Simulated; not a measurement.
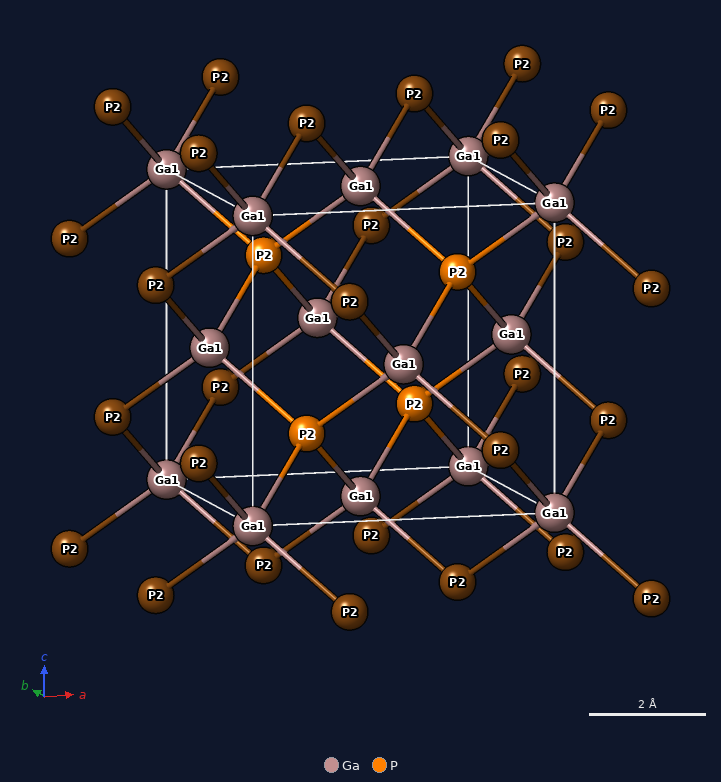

The structure as given in the input (ball-and-stick view of the cell 4 times as large as that of the calculation, set on its symmetry axes, seen slightly off an axis; neighbours outside the cell are drawn fainter; atoms are numbered from 1 in the order of the input). An atom can appear more than once, as a periodic image. Near neighbours in the periodic cell (some may lie outside the picture): Ga has 4 P at 2.36 Å; P has 4 Ga at 2.36 Å.

**GaP: a changed input and its effect**

System: GaP (F-43m, 2 atoms in the cell).
Method of run A: DFT PBE, scalar-relativistic, plane waves, PAW, no spin polarisation.

The structure derives from an entry of the Crystallography Open Database. Text and figures count atoms from 1; the logs count them from 0 in places.

## Input file, run A
```yaml
crystal:
  lattice:
    - [0.0, 2.7252500963, 2.7252500963]
    - [2.7252500963, 0.0, 2.7252500963]
    - [2.7252500963, 2.7252500963, 0.0]
  atoms:
    - { symbol: Ga, position: [0.0, 0.0, 0.0] }
    - { symbol: P, position: [0.75, 0.75, 0.75] }
basis:
  ecutwfc: 420
  ecutrho_ratio: 4
kpoints:
  mp_grid: { grid: [8, 8, 8] }
hamiltonian:
  xc: pbe
scf:
  occupations: { method: gaussian, width: 0.05 }
output:
  forces: true
  stress: true
  eigenvalues: true
```

Launched with:
```bash
dft run input.yaml --threads 4 --pin off --max-ram 8192MiB --backend cpu --events-out ev --progress --plain --runs-dir out
```

Hardware: 4 threads of Arm Neoverse V1, 24 GiB of memory available, shared host.

## Output, shortened to warnings, some set-up lines, iterations and results (run A)
```
Basis set: ecut = 420 eV, 749 PW (Γ), exchange–correlation on 54×54×54 points (8 copies of the dense FFT grid, shifted against one another)
Symmetry: 24 space group operations
k-points: 29 of 512 (time reversal used)
Initial density: superposition of atomic densities (neutral atoms: chi_scale 0, normalization atom), corrected by the library's trained network
[...]
SCF iter   1: F=—  HF=-4539.548921 eV  |F-HF|=—  |Δ(HF+E_count)|=         —  Δρ=1.57e-3  dr2=1.33e-3  ethr=1.77e-3  ⟨swp⟩=6.2  Hψ=2506  notcnv=0
SCF iter   2: F=—  HF=-4539.548051 eV  |F-HF|=—  |Δ(HF+E_count)|=   8.70e-4  Δρ=1.30e-3  dr2=4.64e-4  ethr=7.41e-6  ⟨swp⟩=2.3  Hψ=923  notcnv=0
SCF iter   3: F=—  HF=-4539.547850 eV  |F-HF|=—  |Δ(HF+E_count)|=   2.01e-4  Δρ=4.33e-4  dr2=5.79e-5  ethr=2.58e-6  ⟨swp⟩=2.2  Hψ=611  notcnv=0
SCF iter   4: F=—  HF=-4539.547891 eV  |F-HF|=—  |Δ(HF+E_count)|=   4.06e-5  Δρ=1.28e-4  dr2=4.36e-6  ethr=3.22e-7  ⟨swp⟩=2.0  Hψ=644  notcnv=0
SCF iter   5: F=—  HF=-4539.547891 eV  |F-HF|=—  |Δ(HF+E_count)|=   8.15e-8  Δρ=3.15e-5  dr2=4.29e-7  ethr=2.42e-8  ⟨swp⟩=2.0  Hψ=638  notcnv=0
SCF iter   6: F=-4539.547891 eV  HF=-4539.547891 eV  |F-HF|=2.13e-8  |Δ(HF+E_count)|=   4.57e-7  Δρ=1.08e-5  dr2=2.87e-8  ethr=5.56e-10  ⟨swp⟩=7.0  Hψ=2021  notcnv=0
SCF 1 converged in 6 iterations: F = -4539.547891 eV  dr2 = 2.87e-8
SCF converged after 6 iterations
Free energy (F): -4539.547891 eV
Harris-Foulkes:  -4539.547891 eV  (|F-HF|=2.13e-8)
Internal energy: -4539.547891 eV  (E = F + TS)
E sigma→0 (E₀):  -4539.547891 eV
Fermi energy:    7.906501 eV
--- Per-component energies (eV) ---
  E_band       = -58.220090
  E_kinetic    = 186.315146
  E_local      = -2200.454436  (includes V_loc(G=0)·N_el)
  E_nonlocal   = 458.831763
  E_hartree    = 1017.548704
  E_xc         = -130.787457
  E_vxc        = -119.039699  (∫ρ·V_xc dr)
  E_paw        = -2558.356610  (= ΣΔE_a)
  E_vpaw       = -418.962786  (= ΣTr[D̂ρ^β])
  E_aug_tail   = -0.000104  (compensation charges beyond the density's cutoff)
  E_ewald      = -1312.644897
  E_smearing   = -0.000000  (= −TS)
  E_closure    = 0.000000  (closes the sum)
  Σ components = -4539.547891   (vs F -4539.547891, Δ=0.00e0)
--- Forces (eV/Å), atoms counted from 1 ---
  atom   1  Ga    -0.00000000     0.00000000    -0.00000000
  atom   2  P      0.00000000    -0.00000000     0.00000000
  max |Σ_I F_I| component: 1.39e-17 eV/Å
--- Stress (GPa, compression-positive) ---
        2.505242      -0.000000      -0.000000
       -0.000000       2.505242       0.000000
       -0.000000       0.000000       2.505242
  P = ⅓ Tr σ = 2.5052 GPa (25.052 kbar)
```

For run B the input was changed thus:
```diff
-    - [0.0, 2.7252500963, 2.7252500963]
-    - [2.7252500963, 0.0, 2.7252500963]
-    - [2.7252500963, 2.7252500963, 0.0]
+    - [0.0, 2.68482853, 2.68482853]
+    - [2.68482853, 0.0, 2.68482853]
+    - [2.68482853, 2.68482853, 0.0]
+  dispersion: d3bj
```

Predict how the results change.

The total energies belong to different models, so their difference says nothing on which is more stable or more accurate. The gap on the mesh goes from 1.64 to 1.56 eV. The pressure goes from 2.51 to 3.90 GPa. The volume per atom goes from 20.24 to 19.35 Å³. The SCF takes 7 iterations against 6.

## Output, shortened to warnings, some set-up lines, iterations and results (run B)
```
Basis set: ecut = 420 eV, 749 PW (Γ), exchange–correlation on 54×54×54 points (8 copies of the dense FFT grid, shifted against one another)
Symmetry: 24 space group operations
k-points: 29 of 512 (time reversal used)
Initial density: superposition of atomic densities (neutral atoms: chi_scale 0, normalization atom), corrected by the library's trained network
[...]
SCF iter   1: F=—  HF=-4540.162762 eV  |F-HF|=—  |Δ(HF+E_count)|=         —  Δρ=1.56e-3  dr2=1.20e-3  ethr=1.77e-3  ⟨swp⟩=6.2  Hψ=2506  notcnv=0
SCF iter   2: F=—  HF=-4540.161761 eV  |F-HF|=—  |Δ(HF+E_count)|=   1.00e-3  Δρ=1.49e-3  dr2=5.25e-4  ethr=6.68e-6  ⟨swp⟩=2.4  Hψ=924  notcnv=0
SCF iter   3: F=—  HF=-4540.161518 eV  |F-HF|=—  |Δ(HF+E_count)|=   2.43e-4  Δρ=5.64e-4  dr2=7.20e-5  ethr=2.91e-6  ⟨swp⟩=2.6  Hψ=629  notcnv=0
SCF iter   4: F=—  HF=-4540.161558 eV  |F-HF|=—  |Δ(HF+E_count)|=   3.95e-5  Δρ=1.61e-4  dr2=6.11e-6  ethr=4.00e-7  ⟨swp⟩=2.0  Hψ=638  notcnv=0
SCF iter   5: F=—  HF=-4540.161556 eV  |F-HF|=—  |Δ(HF+E_count)|=   2.31e-6  Δρ=2.98e-5  dr2=4.53e-7  ethr=3.40e-8  ⟨swp⟩=2.0  Hψ=646  notcnv=0
SCF iter   6: F=—  HF=-4540.161556 eV  |F-HF|=—  |Δ(HF+E_count)|=   3.86e-7  Δρ=2.28e-5  dr2=1.01e-7  ethr=5.56e-10  ⟨swp⟩=7.0  Hψ=1982  notcnv=0
SCF iter   7: F=-4540.161556 eV  HF=-4540.161556 eV  |F-HF|=5.48e-9  |Δ(HF+E_count)|=   1.23e-8  Δρ=5.52e-6  dr2=5.33e-9  ethr=5.56e-10  ⟨swp⟩=4.7  Hψ=1461  notcnv=0
SCF 1 converged in 7 iterations: F = -4540.161556 eV  dr2 = 5.33e-9
SCF converged after 7 iterations
Free energy (F): -4540.161556 eV
Harris-Foulkes:  -4540.161556 eV  (|F-HF|=5.48e-9)
Internal energy: -4540.161556 eV  (E = F + TS)
E sigma→0 (E₀):  -4540.161556 eV
Fermi energy:    8.445106 eV
--- Per-component energies (eV) ---
  E_band       = -49.806078
  E_kinetic    = 187.776352
  E_local      = -2170.189133  (includes V_loc(G=0)·N_el)
  E_nonlocal   = 458.823953
  E_hartree    = 1006.040769
  E_xc         = -131.535094
  E_vxc        = -120.024105  (∫ρ·V_xc dr)
  E_paw        = -2558.006272  (= ΣΔE_a)
  E_vpaw       = -418.270418  (= ΣTr[D̂ρ^β])
  E_aug_tail   = -0.000100  (compensation charges beyond the density's cutoff)
  E_ewald      = -1332.407486
  E_disp       = -0.664545  (pairwise vdW)
  E_smearing   = -0.000000  (= −TS)
  E_closure    = 0.000000  (closes the sum)
  Σ components = -4540.161556   (vs F -4540.161556, Δ=0.00e0)
--- Forces (eV/Å), atoms counted from 1 ---
  atom   1  Ga    -0.00000000     0.00000000     0.00000000
  atom   2  P      0.00000000     0.00000000     0.00000000
  max |Σ_I F_I| component: 4.16e-17 eV/Å
--- Stress (GPa, compression-positive) ---
        3.896075      -0.000000      -0.000000
        0.000000       3.896075       0.000000
       -0.000000       0.000000       3.896075
  P = ⅓ Tr σ = 3.8961 GPa (38.961 kbar)
```

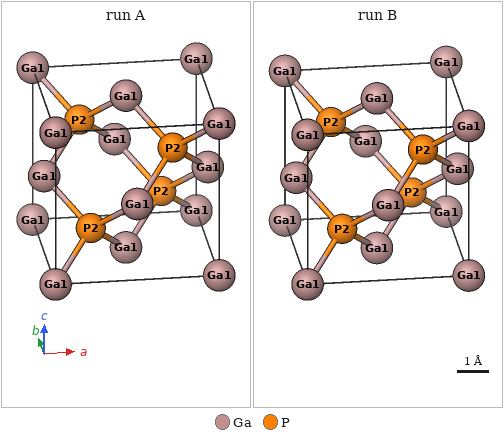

The two input geometries at one scale (ball-and-stick view of the cell 4 times as large as that of the calculation, set on its symmetry axes, seen at an oblique angle). No atom moves by more than 0.005 Å relative to the cell. The volume changes by −4.4 %, with a = b = c 5.451 → 5.370 Å (−1.5 %). Among the contacts that change: Ga1–P2 2.360 → 2.325 Å.

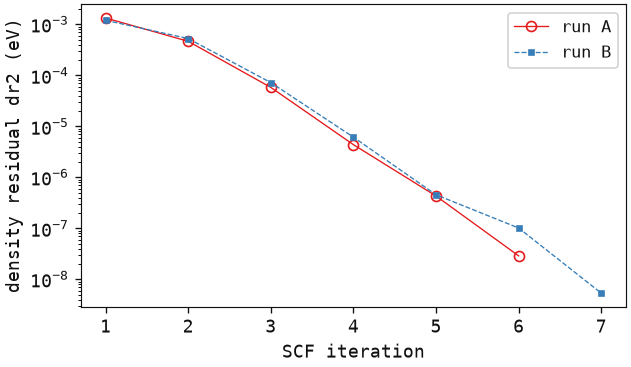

Convergence of the two runs: density residual dr2 against the SCF iteration. Run A takes 6 iterations in all, and run B takes 7.

## The two runs side by side

| quantity | run A | run B |
| --- | --- | --- |
| outcome | converged | converged |
| free energy per atom (eV) | −2269.7739 | −2270.0808 |
| gap on the mesh (eV) | 1.64 | 1.56 |
| pressure (GPa) | 2.51 | 3.90 |
| volume per atom (Å³) | 20.24 | 19.35 |
| largest force (eV/Å) | 0.000 | 0.000 |
| SCF iterations | 6 | 7 |
| irreducible k-points | 29 | 29 |
| plane waves at Γ | 749 | 749 |
| wall time (shared host) | 0.59 s | 0.64 s |
